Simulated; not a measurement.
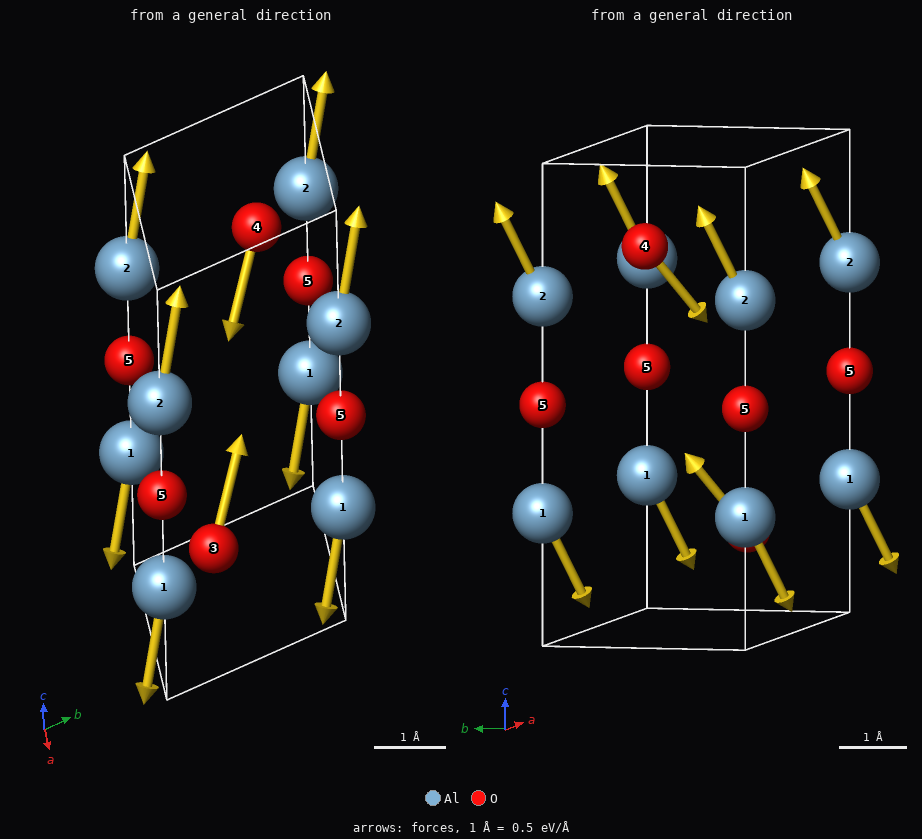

View from two general directions, drawn as a spheres-only model. Thin lines show the cell (the run's own, in a reduced setting), with boundary atoms drawn in all their periodic places. The arrows are the computed forces on the atoms.

System: Al$_{2}$O$_{3}$. Computational set-up: DFT PBE+D3(BJ), scalar-relativistic, plane waves, PAW, a cutoff energy of 420 eV, k-points about 0.21 Å⁻¹ apart, Gaussian smearing of 0.05 eV, no spin polarisation.

**Is the structure at a minimum of the energy?**

No. The atoms still feel forces of up to about 0.67 eV/Å, far above a usual threshold of 0.01 to 0.03 eV/Å.

Its origin is a structure listed in the Materials Project. The cell was then strained or its atoms displaced on purpose. It was the input of a calculation with the program.

Time and hardware: the PBE+D3(BJ) single point behind this (5 atoms in its input) took 7.6 s on one thread of Arm Neoverse V2, with a peak memory of 0.39 GiB. The host was shared with other jobs. The program was a development build.
